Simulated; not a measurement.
Run report: Al9N, geometry relaxation (part 1 of 2)

Al9N (slab, 10 atoms in the cell), computed with DFT PBEsol, scalar-relativistic, plane waves, PAW, no spin polarisation.

The structure derives from a Materials Project entry. The input holds or restrains some coordinates. It belongs to a series of runs on one base structure; here: N over the place (0/4, 1/4) of the surface cell, its height relaxed.

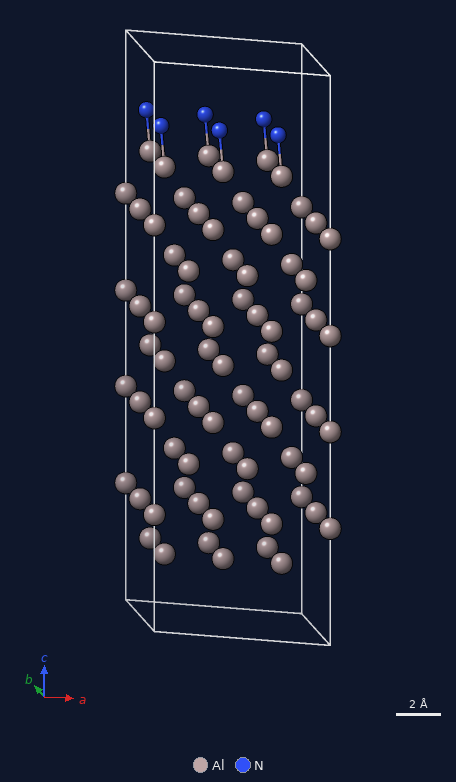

*The starting structure (ball-and-stick view of the 3 × 2 repeat of the cell, with the vacuum cut short, seen slightly off an axis). An atom can appear more than once, as a periodic image.*

Input
```yaml
crystal:
  lattice:
    - [2.8362844918, 0.0, 0.0]
    - [-1.4181422459, 2.4562944222, 0.0]
    - [0.0, 0.0, 37.6442989108]
  atoms:
    - { symbol: Al, position: [0.3333333333, 0.6666666667, 0.2257978033] }
    - { symbol: Al, position: [0.0, 0.0, 0.2877072406] }
    - { symbol: Al, position: [0.6666666667, 0.3333333333, 0.3496166779] }
    - { symbol: Al, position: [0.0, 0.0, 0.4115261153] }
    - { symbol: Al, position: [0.3333333333, 0.6666666667, 0.4729161237] }
    - { symbol: Al, position: [0.0, 0.0, 0.5342805556] }
    - { symbol: Al, position: [0.6666666667, 0.3333333333, 0.5966221375] }
    - { symbol: Al, position: [0.0, 0.0, 0.6583877038] }
    - { symbol: Al, position: [0.3333333333, 0.6666666667, 0.7209215701] }
    - { symbol: "N", position: [0.3333333333, 0.9166666667, 0.7687375755] }
basis:
  ecutwfc: 420
kpoints:
  mp_grid: { grid: [12, 12, 1] }
hamiltonian:
  xc: pbesol
scf:
  occupations: { method: gaussian, width: 0.1 }
output:
  forces: true
  eigenvalues: true
  write_density: true
  write_potential: true
  elf: true
  volumetric_format: npy
relax:
  adjacent_minimum: "off"
  f_tol: 0.02
  max_steps: 25
  constraints: [{ sites: [0, 1, 2, 3, 4, 5, 6, 7, 8] }, { site: 9, fix: xy }]
efield:
  axis: 3
  dipole_correction: true
  ramp_width: 0.04
```

Launched with:
```bash
dft run input.yaml --threads 1 --pin off --max-ram 2560MiB --backend cpu --events-out ev --progress --plain --runs-dir out
```

The program's output
```
Engine: dft, x86_64-unknown-linux-gnu
Pseudopotentials: kind: paw
Pseudopotential: Al, paw, valence charge 3, recommended cutoff 420 eV (normal), Al.paw
Pseudopotential: N, paw, valence charge 5, recommended cutoff 420 eV (normal), N.paw
Functional definition: PBEsol
  exchange = pbesol_x
  correlation = pbesol_c
Crystal: 10 atoms, lattice volume = 262.258 Å³
Basis set: ecut = 420 eV, 5189 PW (Γ), exchange–correlation on 40×40×512 points (8 copies of the dense FFT grid, shifted against one another)
Bands: 26, of which v1, the nominal top of the filled ones, is band 16 counted from 1 (15 counted from 0)
Symmetry: 1 space group operations
Space group: P1 (ITA 1), of the structure as read, at distance tolerance 6.4e-5 Å
k-points: 74 of 144 (time reversal used)
Non-local potential: Al, projectors of the file, l = 0: 2, l = 1: 2, l = 2: 1
Non-local potential: N, projectors of the file, l = 0: 2, l = 1: 2, l = 2: 1
PAW form: soft (Blöchl's): semilocal exchange-correlation on the pseudo side does not see the compensation charge
PAW frozen core: Al, regenerated for the run's functional, and the local potential with it (the file was generated under x = pbe(κ = 0.804, μ = 0.2195149727645171), c = pbe(β = 0.06672455060314922))
PAW frozen core: N, regenerated for the run's functional, and the local potential with it (the file was generated under x = pbe(κ = 0.804, μ = 0.2195149727645171), c = pbe(β = 0.06672455060314922))
PAW one-centre angular grid: Al, 110 points (default); XC on 64 Gauss nodes
PAW one-centre angular grid: N, 110 points (default); XC on 64 Gauss nodes
Initial density: superposition of atomic densities (neutral atoms: chi_scale 0, normalization atom), corrected by the library's trained network
Initial wavefunctions: pseudopotential atomic-orbital guess
Functional: x = pbesol(κ = 0.804, μ = 0.12345679012345678), c = pbesol(β = 0.046)
SCF iter   1: F=—  HF=-5095.249631 eV  |F-HF|=—  |Δ(HF+E_count)|=         —  Δρ=1.39e-2  dr2=1.05e1  ethr=1.77e-3  p=-0.159 e·Å  D=-1.10e-1 V/Å  ΔV_dip=4.14 eV  dr2_dipole=7.06e0  V_vac-E_F(+/−)=8.16/4.02 eV  ⟨swp⟩=10.3  Hψ=14263  notcnv=0  defer=9
efield: sawtooth ramp at fractional position 0.9773 (placed from the atoms, in the widest stretch of the axis that holds none; the zero of the levels goes with the place), width 0.0400; the density the first Hamiltonian is built on has a dipole p = -0.159 e·Å; the dipole correction subtracts the counter field D = -1.10e-1 V/Å, which shifts the + side's vacuum level by +4.14 eV against the − side's; the planar-averaged density in the ramp window peaks in size at 2.0e-5 e/Å³
preconditioner: auto → LDOS  [metal: Δε(μ)=0.004 eV  Ē_g=7.163 eV  σ=0.100 eV  W_gap=0.02  n_scr=22 (ndim 8)  ℏωp=13.0 eV  f_vac=0.357  D(μ)=4.53/eV (n_scr^D=20)  β→1.0]
SCF iter   2: F=—  HF=-5095.155694 eV  |F-HF|=—  |Δ(HF+E_count)|=   9.39e-2  Δρ=3.29e-3  dr2=3.90e-1  ethr=1.77e-3  p=-0.154 e·Å  D=-1.06e-1 V/Å  ΔV_dip=4.00 eV  dr2_dipole=2.93e-1  V_vac-E_F(+/−)=8.07/4.07 eV  ⟨swp⟩=1.6  Hψ=2608  notcnv=0  defer=89
SCF iter   3: F=—  HF=-5095.155904 eV  |F-HF|=—  |Δ(HF+E_count)|=   2.10e-4  Δρ=6.90e-4  dr2=3.36e-3  ethr=1.22e-3  p=-0.157 e·Å  D=-1.08e-1 V/Å  ΔV_dip=4.07 eV  dr2_dipole=8.52e-4  V_vac-E_F(+/−)=8.15/4.08 eV  ⟨swp⟩=1.1  Hψ=1681  notcnv=0  defer=121
SCF iter   4: F=—  HF=-5095.156005 eV  |F-HF|=—  |Δ(HF+E_count)|=   1.01e-4  Δρ=1.57e-4  dr2=7.69e-4  ethr=1.05e-5  p=-0.158 e·Å  D=-1.09e-1 V/Å  ΔV_dip=4.11 eV  dr2_dipole=4.26e-4  V_vac-E_F(+/−)=8.19/4.08 eV  ⟨swp⟩=2.3  Hψ=2834  notcnv=0  defer=151
iter 5 did not close the SCF: its close was put off for the readings that it lacked (scf_convergence_deferred on its scf_iter line)
SCF iter   5: F=-5095.156018 eV  HF=-5095.156030 eV  |F-HF|=1.27e-5  |Δ(HF+E_count)|=   2.57e-5  Δρ=3.27e-5  dr2=7.90e-6  ethr=2.40e-6  p=-0.159 e·Å  D=-1.09e-1 V/Å  ΔV_dip=4.12 eV  dr2_dipole=7.66e-6  V_vac-E_F(+/−)=8.20/4.08 eV  ⟨swp⟩=1.2  Hψ=1844  notcnv=0  defer=147
iter 6 did not close the SCF: its close was put off until two iterations running show no level that it waits for move by more than its bar (scf_convergence_deferred on its scf_iter line)
SCF iter   6: F=-5095.156033 eV  HF=-5095.156035 eV  |F-HF|=1.95e-6  |Δ(HF+E_count)|=   4.63e-6  Δρ=1.23e-5  dr2=1.98e-6  ethr=2.47e-8  p=-0.159 e·Å  D=-1.10e-1 V/Å  ΔV_dip=4.12 eV  dr2_dipole=4.37e-7  V_vac-E_F(+/−)=8.20/4.08 eV  ⟨swp⟩=21.9  Hψ=22703  notcnv=0
iter 7 did not close the SCF: its close was put off until two iterations running show no level that it waits for move by more than its bar (scf_convergence_deferred on its scf_iter line)
SCF iter   7: F=-5095.156035 eV  HF=-5095.156035 eV  |F-HF|=2.31e-7  |Δ(HF+E_count)|=   2.95e-8  Δρ=4.88e-6  dr2=3.01e-7  ethr=6.18e-9  p=-0.159 e·Å  D=-1.10e-1 V/Å  ΔV_dip=4.12 eV  dr2_dipole=5.96e-8  V_vac-E_F(+/−)=8.20/4.08 eV  ⟨swp⟩=11.8  Hψ=16634  notcnv=0
SCF iter   8: F=-5095.156035 eV  HF=-5095.156035 eV  |F-HF|=1.33e-8  |Δ(HF+E_count)|=   4.59e-8  Δρ=9.43e-7  dr2=5.11e-9  ethr=9.42e-10  p=-0.159 e·Å  D=-1.10e-1 V/Å  ΔV_dip=4.12 eV  dr2_dipole=9.82e-10  V_vac-E_F(+/−)=8.20/4.08 eV  ⟨swp⟩=10.9  Hψ=15152  notcnv=0
SCF 1 converged in 8 iterations: F = -5095.156035 eV  dr2 = 5.11e-9
  greatest PAW one-centre occupation: 0.850 electrons in one spin orbital (limit 2), on the N atom at site 9 (counted from 0), in its partial waves of l = 0
relax step   1: F+E_penalty+E_count = -5095.15603513 eV  Δ(F+E_penalty+E_count) = +0.000e0 eV  max|allowed force component| = 1.790e0 eV/Å  Δτ_max = 0.0000 Å  (8 SCF iters, dr2 threshold 1.00e-5 eV, accepted)
Initial density: handed on by an earlier stage of this run
Initial wavefunctions: those handed on with the density
SCF iter   1: F=—  HF=-5095.315048 eV  |F-HF|=—  |Δ(HF+E_count)|=         —  Δρ=1.28e-2  dr2=6.12e0  ethr=3.10e-3  p=-0.159 e·Å  D=-1.10e-1 V/Å  ΔV_dip=4.12 eV  dr2_dipole=5.18e0  V_vac-E_F(+/−)=8.29/4.17 eV  ⟨swp⟩=2.2  Hψ=3760  notcnv=0  defer=194
efield: sawtooth ramp at fractional position 0.9773 (handed on by an earlier solve), width 0.0400; the density the first Hamiltonian is built on has a dipole p = -0.159 e·Å; the dipole correction subtracts the counter field D = -1.10e-1 V/Å, which shifts the + side's vacuum level by +4.12 eV against the − side's; the planar-averaged density in the ramp window peaks in size at 4.5e-7 e/Å³
preconditioner: auto → LDOS  [metal: Δε(μ)=0.004 eV  Ē_g=7.224 eV  σ=0.100 eV  W_gap=0.02  n_scr=22 (ndim 8)  ℏωp=13.0 eV  f_vac=0.357  D(μ)=5.66/eV (n_scr^D=22)  β→1.0]
SCF iter   2: F=—  HF=-5095.264323 eV  |F-HF|=—  |Δ(HF+E_count)|=   5.07e-2  Δρ=2.54e-3  dr2=1.17e-2  ethr=3.10e-3  p=-0.163 e·Å  D=-1.12e-1 V/Å  ΔV_dip=4.23 eV  dr2_dipole=4.32e-4  V_vac-E_F(+/−)=8.33/4.10 eV  ⟨swp⟩=1.1  Hψ=2534  notcnv=0  defer=202
SCF iter   3: F=—  HF=-5095.269144 eV  |F-HF|=—  |Δ(HF+E_count)|=   4.82e-3  Δρ=1.00e-3  dr2=7.20e-3  ethr=3.65e-5  p=-0.163 e·Å  D=-1.12e-1 V/Å  ΔV_dip=4.23 eV  dr2_dipole=3.10e-3  V_vac-E_F(+/−)=8.32/4.09 eV  ⟨swp⟩=2.5  Hψ=3397  notcnv=0  defer=213
SCF iter   4: F=—  HF=-5095.268634 eV  |F-HF|=—  |Δ(HF+E_count)|=   5.10e-4  Δρ=2.57e-4  dr2=6.31e-4  ethr=2.25e-5  p=-0.162 e·Å  D=-1.12e-1 V/Å  ΔV_dip=4.22 eV  dr2_dipole=3.90e-4  V_vac-E_F(+/−)=8.31/4.09 eV  ⟨swp⟩=1.1  Hψ=1755  notcnv=0  defer=210
SCF iter   5: F=—  HF=-5095.268756 eV  |F-HF|=—  |Δ(HF+E_count)|=   1.22e-4  Δρ=7.35e-5  dr2=2.17e-5  ethr=1.97e-6  p=-0.162 e·Å  D=-1.12e-1 V/Å  ΔV_dip=4.20 eV  dr2_dipole=6.19e-6  V_vac-E_F(+/−)=8.29/4.09 eV  ⟨swp⟩=2.1  Hψ=2230  notcnv=0  defer=210
SCF iter   6: F=-5095.268747 eV  HF=-5095.268759 eV  |F-HF|=1.21e-5  |Δ(HF+E_count)|=   3.50e-6  Δρ=1.48e-5  dr2=7.30e-6  ethr=6.78e-8  p=-0.162 e·Å  D=-1.11e-1 V/Å  ΔV_dip=4.20 eV  dr2_dipole=6.04e-6  V_vac-E_F(+/−)=8.28/4.09 eV  ⟨swp⟩=23.6  Hψ=23744  notcnv=0
SCF 2 converged in 6 iterations: F = -5095.268747 eV  dr2 = 7.30e-6
  Residual-converged pass: ⟨swp⟩=1.1  Hψ=2225  notcnv=0  max |occ|·‖R‖ = 7.0e-9 eV (tolerance 1.0e-8 eV)  dr2=7.30e-6  dr2_onsite=1.67e-8  max |Δocc| = 4.5e-10
  greatest PAW one-centre occupation: 0.849 electrons in one spin orbital (limit 2), on the N atom at site 9 (counted from 0), in its partial waves of l = 0
relax step   2: F+E_penalty+E_count = -5095.26874696 eV  Δ(F+E_penalty+E_count) = -1.127e-1 eV  max|allowed force component| = 1.109e0 eV/Å  Δτ_max = 0.0767 Å  (6 SCF iters, dr2 threshold 1.00e-4 eV, accepted)
SCF iter   1: F=—  HF=-5095.451991 eV  |F-HF|=—  |Δ(HF+E_count)|=         —  Δρ=2.06e-2  dr2=1.67e1  ethr=3.10e-3  p=-0.162 e·Å  D=-1.11e-1 V/Å  ΔV_dip=4.20 eV  dr2_dipole=1.38e1  V_vac-E_F(+/−)=8.43/4.24 eV  ⟨swp⟩=2.7  Hψ=5154  notcnv=0  defer=222
efield: sawtooth ramp at fractional position 0.9773 (handed on by an earlier solve), width 0.0400; the density the first Hamiltonian is built on has a dipole p = -0.162 e·Å; the dipole correction subtracts the counter field D = -1.11e-1 V/Å, which shifts the + side's vacuum level by +4.20 eV against the − side's; the planar-averaged density in the ramp window peaks in size at 7.4e-7 e/Å³
preconditioner: auto → LDOS  [metal: Δε(μ)=0.014 eV  Ē_g=7.285 eV  σ=0.100 eV  W_gap=0.08  n_scr=22 (ndim 8)  ℏωp=13.0 eV  f_vac=0.359  D(μ)=5.27/eV (n_scr^D=22)  β→1.0]
SCF iter   2: F=—  HF=-5095.304799 eV  |F-HF|=—  |Δ(HF+E_count)|=   1.47e-1  Δρ=3.99e-3  dr2=1.30e-1  ethr=3.10e-3  p=-0.170 e·Å  D=-1.17e-1 V/Å  ΔV_dip=4.41 eV  dr2_dipole=1.03e-1  V_vac-E_F(+/−)=8.51/4.09 eV  ⟨swp⟩=1.3  Hψ=2634  notcnv=0  defer=206
SCF iter   3: F=—  HF=-5095.314858 eV  |F-HF|=—  |Δ(HF+E_count)|=   1.01e-2  Δρ=1.63e-3  dr2=2.50e-2  ethr=4.07e-4  p=-0.169 e·Å  D=-1.16e-1 V/Å  ΔV_dip=4.38 eV  dr2_dipole=1.16e-2  V_vac-E_F(+/−)=8.49/4.10 eV  ⟨swp⟩=2.0  Hψ=2483  notcnv=0  defer=223
SCF iter   4: F=—  HF=-5095.313975 eV  |F-HF|=—  |Δ(HF+E_count)|=   8.83e-4  Δρ=5.37e-4  dr2=2.81e-3  ethr=7.82e-5  p=-0.168 e·Å  D=-1.16e-1 V/Å  ΔV_dip=4.35 eV  dr2_dipole=1.04e-3  V_vac-E_F(+/−)=8.45/4.10 eV  ⟨swp⟩=1.6  Hψ=2231  notcnv=0  defer=221
SCF iter   5: F=—  HF=-5095.314061 eV  |F-HF|=—  |Δ(HF+E_count)|=   8.60e-5  Δρ=1.21e-4  dr2=4.15e-5  ethr=2.40e-7  p=-0.167 e·Å  D=-1.15e-1 V/Å  ΔV_dip=4.33 eV  dr2_dipole=2.74e-5  V_vac-E_F(+/−)=8.43/4.10 eV  ⟨swp⟩=24.8  Hψ=26924  notcnv=0
SCF iter   6: F=-5095.314074 eV  HF=-5095.314081 eV  |F-HF|=7.53e-6  |Δ(HF+E_count)|=   2.00e-5  Δρ=3.01e-5  dr2=6.08e-6  ethr=1.30e-7  p=-0.167 e·Å  D=-1.15e-1 V/Å  ΔV_dip=4.33 eV  dr2_dipole=3.84e-6  V_vac-E_F(+/−)=8.43/4.10 eV  ⟨swp⟩=17.6  Hψ=20538  notcnv=0
SCF 3 converged in 6 iterations: F = -5095.314074 eV  dr2 = 6.08e-6
  Residual-converged pass: ⟨swp⟩=1.0  Hψ=2220  notcnv=0  max |occ|·‖R‖ = 7.1e-9 eV (tolerance 1.0e-8 eV)  dr2=6.08e-6  dr2_onsite=7.32e-8  max |Δocc| = 2.1e-10
relax step   3: F+E_penalty+E_count = -5095.31407359 eV  Δ(F+E_penalty+E_count) = -4.533e-2 eV  max|allowed force component| = 4.083e-1 eV/Å  Δτ_max = 0.1099 Å  (6 SCF iters, dr2 threshold 7.69e-5 eV, accepted)
iter 1 solved again at ethr=2.93e-3 eV; its pass at ethr=3.10e-3 eV (dr2=9.37e-1 eV) is discarded
SCF iter   1: F=—  HF=-5095.327072 eV  |F-HF|=—  |Δ(HF+E_count)|=         —  Δρ=4.82e-3  dr2=9.29e-1  ethr=2.93e-3  p=-0.167 e·Å  D=-1.15e-1 V/Å  ΔV_dip=4.33 eV  dr2_dipole=7.74e-1  V_vac-E_F(+/−)=8.39/4.06 eV  ⟨swp⟩=1.0  Hψ=5641  notcnv=0  defer=27
efield: sawtooth ramp at fractional position 0.9773 (handed on by an earlier solve), width 0.0400; the density the first Hamiltonian is built on has a dipole p = -0.167 e·Å; the dipole correction subtracts the counter field D = -1.15e-1 V/Å, which shifts the + side's vacuum level by +4.33 eV against the − side's; the planar-averaged density in the ramp window peaks in size at 8.8e-7 e/Å³
preconditioner: auto → LDOS  [metal: Δε(μ)=0.009 eV  Ē_g=7.221 eV  σ=0.100 eV  W_gap=0.05  n_scr=22 (ndim 8)  ℏωp=13.0 eV  f_vac=0.359  D(μ)=5.19/eV (n_scr^D=22)  β→1.0]
SCF iter   2: F=—  HF=-5095.318502 eV  |F-HF|=—  |Δ(HF+E_count)|=   8.57e-3  Δρ=7.72e-4  dr2=2.39e-3  ethr=2.90e-3  p=-0.165 e·Å  D=-1.14e-1 V/Å  ΔV_dip=4.29 eV  dr2_dipole=3.26e-5  V_vac-E_F(+/−)=8.38/4.09 eV  ⟨swp⟩=1.1  Hψ=1705  notcnv=0  defer=27
SCF iter   3: F=—  HF=-5095.319096 eV  |F-HF|=—  |Δ(HF+E_count)|=   5.94e-4  Δρ=3.23e-4  dr2=4.33e-4  ethr=7.47e-6  p=-0.165 e·Å  D=-1.14e-1 V/Å  ΔV_dip=4.28 eV  dr2_dipole=2.95e-6  V_vac-E_F(+/−)=8.37/4.09 eV  ⟨swp⟩=2.2  Hψ=2989  notcnv=0  defer=155
SCF iter   4: F=—  HF=-5095.319030 eV  |F-HF|=—  |Δ(HF+E_count)|=   6.61e-5  Δρ=7.82e-5  dr2=4.22e-5  ethr=1.35e-6  p=-0.165 e·Å  D=-1.14e-1 V/Å  ΔV_dip=4.29 eV  dr2_dipole=1.81e-5  V_vac-E_F(+/−)=8.38/4.09 eV  ⟨swp⟩=1.3  Hψ=1757  notcnv=0  defer=154
SCF iter   5: F=-5095.319043 eV  HF=-5095.319044 eV  |F-HF|=1.14e-6  |Δ(HF+E_count)|=   1.41e-5  Δρ=2.23e-5  dr2=2.98e-6  ethr=7.06e-8  p=-0.165 e·Å  D=-1.14e-1 V/Å  ΔV_dip=4.30 eV  dr2_dipole=2.28e-7  V_vac-E_F(+/−)=8.39/4.10 eV  ⟨swp⟩=22.1  Hψ=23711  notcnv=0
SCF 4 converged in 5 iterations: F = -5095.319043 eV  dr2 = 2.98e-6
  Residual-converged pass: ⟨swp⟩=1.1  Hψ=2234  notcnv=0  max |occ|·‖R‖ = 7.1e-9 eV (tolerance 1.0e-8 eV)  dr2=2.98e-6  dr2_onsite=2.30e-8  max |Δocc| = 4.1e-10
relax step   4: F+E_penalty+E_count = -5095.31904307 eV  Δ(F+E_penalty+E_count) = -4.969e-3 eV  max|allowed force component| = 4.640e-3 eV/Å  Δτ_max = 0.0249 Å  (5 SCF iters, dr2 threshold 2.26e-5 eV, accepted)
iter 1 solved again at ethr=1.01e-8 eV; its pass at ethr=3.10e-3 eV (dr2=3.22e-6 eV) is discarded
SCF iter   1: F=—  HF=-5095.319030 eV  |F-HF|=—  |Δ(HF+E_count)|=         —  Δρ=2.25e-5  dr2=3.23e-6  ethr=1.01e-8  p=-0.165 e·Å  D=-1.14e-1 V/Å  ΔV_dip=4.30 eV  dr2_dipole=4.43e-7  V_vac-E_F(+/−)=8.39/4.10 eV  ⟨swp⟩=1.0  Hψ=5624  notcnv=0
efield: sawtooth ramp at fractional position 0.9773 (handed on by an earlier solve), width 0.0400; the density the first Hamiltonian is built on has a dipole p = -0.165 e·Å; the dipole correction subtracts the counter field D = -1.14e-1 V/Å, which shifts the + side's vacuum level by +4.30 eV against the − side's; the planar-averaged density in the ramp window peaks in size at 9.0e-7 e/Å³
preconditioner: auto → LDOS  [metal: Δε(μ)=0.011 eV  Ē_g=7.228 eV  σ=0.100 eV  W_gap=0.06  n_scr=22 (ndim 8)  ℏωp=13.0 eV  f_vac=0.359  D(μ)=5.76/eV (n_scr^D=22)  β→1.0]
SCF iter   2: F=—  HF=-5095.319045 eV  |F-HF|=—  |Δ(HF+E_count)|=   1.55e-5  Δρ=1.69e-5  dr2=2.47e-6  ethr=1.01e-8  p=-0.165 e·Å  D=-1.14e-1 V/Å  ΔV_dip=4.30 eV  dr2_dipole=3.14e-7  V_vac-E_F(+/−)=8.39/4.10 eV  ⟨swp⟩=2.0  Hψ=2896  notcnv=0
SCF iter   3: F=—  HF=-5095.319045 eV  |F-HF|=—  |Δ(HF+E_count)|=   1.47e-8  Δρ=5.19e-6  dr2=3.06e-7  ethr=7.72e-9  p=-0.165 e·Å  D=-1.14e-1 V/Å  ΔV_dip=4.30 eV  dr2_dipole=1.86e-7  V_vac-E_F(+/−)=8.39/4.10 eV  ⟨swp⟩=2.1  Hψ=2555  notcnv=0
SCF iter   4: F=—  HF=-5095.319045 eV  |F-HF|=—  |Δ(HF+E_count)|=   5.68e-8  Δρ=3.41e-6  dr2=1.27e-7  ethr=3.13e-10  p=-0.165 e·Å  D=-1.14e-1 V/Å  ΔV_dip=4.30 eV  dr2_dipole=7.28e-8  V_vac-E_F(+/−)=8.39/4.10 eV  ⟨swp⟩=13.5  Hψ=15193  notcnv=0
iter 5 did not close the SCF: its close was put off until two iterations running show no level that it waits for move by more than its bar (scf_convergence_deferred on its scf_iter line)
SCF iter   5: F=-5095.319045 eV  HF=-5095.319045 eV  |F-HF|=8.67e-10  |Δ(HF+E_count)|=   8.11e-8  Δρ=6.08e-7  dr2=4.21e-9  ethr=3.13e-10  p=-0.165 e·Å  D=-1.14e-1 V/Å  ΔV_dip=4.30 eV  dr2_dipole=2.74e-9  V_vac-E_F(+/−)=8.39/4.10 eV  ⟨swp⟩=11.7  Hψ=13913  notcnv=0
SCF iter   6: F=-5095.319045 eV  HF=-5095.319045 eV  |F-HF|=5.36e-10  |Δ(HF+E_count)|=   4.84e-9  Δρ=9.88e-8  dr2=9.04e-11  ethr=1.32e-11  p=-0.165 e·Å  D=-1.14e-1 V/Å  ΔV_dip=4.30 eV  dr2_dipole=4.35e-11  V_vac-E_F(+/−)=8.39/4.10 eV  ⟨swp⟩=8.8  Hψ=12117  notcnv=0
SCF 5 converged in 6 iterations: F = -5095.319045 eV  dr2 = 9.04e-11
relax step   5: F+E_penalty+E_count = -5095.31904511 eV  Δ(F+E_penalty+E_count) = -2.034e-6 eV  max|allowed force component| = 3.844e-3 eV/Å  Δτ_max = 0.0000 Å  (6 SCF iters, accepted)
```

The PBEsol relaxation behind this (10 atoms in its input) took 5.6 min on one thread of Intel Xeon at 2.7 GHz, with a peak memory of 0.75 GiB. The host was shared with other jobs. The program was a development build.
